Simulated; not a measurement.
MnPd: several calculations on one system

### Relaxation

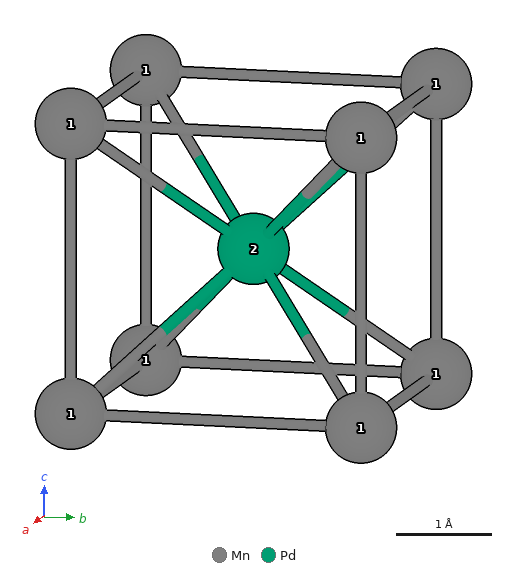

Starting structure of crystalline MnPd (set up in P4/mmm). Style: ball-and-stick. Shown: the cell of the calculation, slightly off an axis.

Case: biaxial strain in the a-b plane of +1.0 %; c and atoms relaxed.

All numbers below come from an electronic-structure code, DFT PBE, scalar-relativistic, plane waves, PAW.

The input:
```yaml
crystal:
  lattice:
    - [3.1548152721, 0.0, 0.0]
    - [0.0, 3.1548152721, 0.0]
    - [0.0, 0.0, 3.1048380005]
  atoms:
    - { symbol: Mn, position: [0.0, 0.0, 0.0], spin: 4.37 }
    - { symbol: Pd, position: [0.5, 0.5, 0.5], spin: 0.41 }
basis:
  ecutwfc: 420
kpoints:
  mp_grid: { grid: [14, 14, 14] }
hamiltonian:
  xc: pbe
scf:
  occupations: { method: gaussian, width: 0.1 }
output:
  forces: true
  stress: true
  eigenvalues: true
  populations: true
magnetization:
  spin_polarized: true
relax:
  adjacent_minimum: "off"
  f_tol: 0.008
  max_steps: 40
  cell: { stress_tol: 0.05, fix: [a, b, gamma] }
```

What does the optimiser find from here?

No atom moves by more than 0.005 Å relative to the cell. The drawn cell changes as follows: a = b unchanged at 3.155 Å, c 3.105 → 3.070 Å (−1.1 %); the volume changes by −1.1 %. Near-neighbour distances that change, for instance: Pd2–Pd2 3.105 → 3.070 Å, Mn1–Mn1 3.105 → 3.070 Å, Mn1–Pd2 2.718 → 2.708 Å. The space group stays P4/mmm (No. 123). Over 2 accepted moves (3 points after the start) the energy falls by 0.8 meV per atom. All forces vanish by symmetry, so only the cell relaxes. Pressure: −1.83 GPa at the start and −0.38 GPa at the end. The SCF was repeated once at an unchanged geometry on a basis and grid sized afresh for the cell, which shifted the energy by 0.1 meV per atom at most.

The end point in the same view:

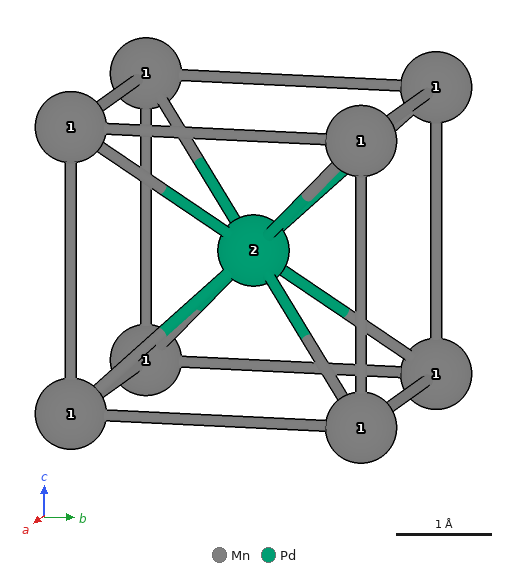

### Relaxation

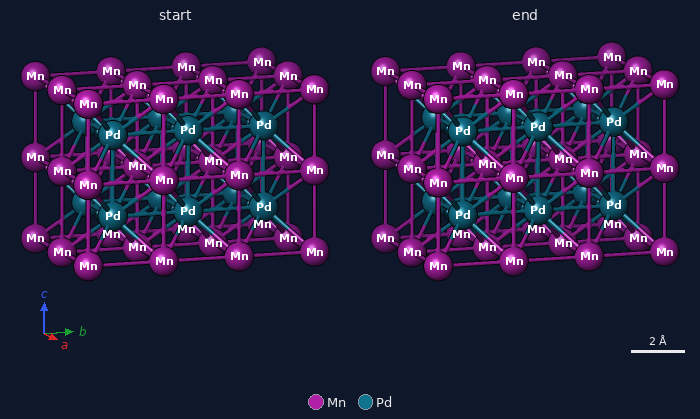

The structure of crystalline MnPd (set up in P4/mmm) before (left) and after (right) a relaxation, at one scale.

A ball-and-stick model of the cell of the calculation, repeated 2 × 3 × 2 with one cell outlined, seen slightly off an axis.

Case: biaxial strain in the a-b plane of -2.0 %; c and atoms relaxed.

The calculation used DFT PBE, scalar-relativistic, plane waves, PAW. (plane-wave cutoff 420 eV; k-point mesh 14 × 14 × 14; occupations gaussian; smearing width 0.1 eV; collinear spin; cell relaxed at fixed a, b, gamma; force threshold 0.008 eV/Å; at most 40 steps)

Describe what moved and what it gained.

Answer. The atoms keep their places relative to the cell (all moves are under 0.005 Å). The drawn cell changes as follows: a = b unchanged at 3.061 Å, c 3.161 → 3.258 Å (+3.1 %); the volume changes by +3.1 %. Some distances before and after: Pd–Pd 3.161 → 3.258 Å, Mn–Mn 3.161 → 3.258 Å, Mn–Pd 2.680 → 2.709 Å. The space group stays P4/mmm (No. 123). After 2 accepted moves (3 points after the start) the energy has fallen by 6.2 meV per atom. All forces vanish by symmetry, so only the cell relaxes. The pressure goes from 3.97 to −0.39 GPa. At 1 point the geometry stayed and the basis and grid were re-selected for the new cell (energy shift of 0.2 meV per atom at most each time). The run took about 2.1 core-minutes on a shared host.

### Series

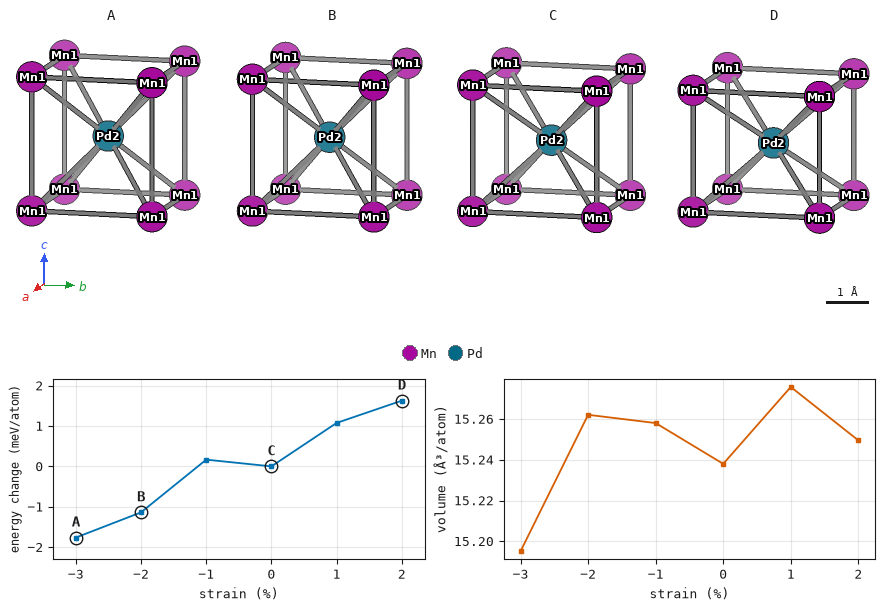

Members of a series of calculations on a crystal of MnPd (set up in Pm-3m), marked on the first curve. A ball-and-stick model of the cell of the calculation, seen slightly off an axis.

Method: DFT PBE, scalar-relativistic, plane waves, PAW. Settings: plane-wave cutoff 420 eV; k-point mesh 14 × 14 × 14; occupations gaussian; smearing width 0.1 eV; collinear spin.

> Describe the series.

Biaxial strain in the a–b plane, c and atoms relaxed. A (strain −3.0 %): energy change −1.8 meV/atom, volume 15.20 Å³ per atom. B (strain −2.0 %): energy change −1.1 meV/atom, volume 15.26 Å³ per atom. C (strain 0.0 %): energy change 0.0 meV/atom, volume 15.24 Å³ per atom. D (strain 2.0 %): energy change 1.6 meV/atom, volume 15.25 Å³ per atom. The rest compares A with D. The drawn cell changes as follows: a = b 3.030 → 3.186 Å (+5.2 %), c 3.310 → 3.005 Å (−9.2 %); the volume changes by +0.4 %. Among the bonded contacts that change: Mn–Mn 3.310 → 3.005 Å, Pd–Pd 3.310 → 3.005 Å, Mn–Mn 3.030 → 3.186 Å.
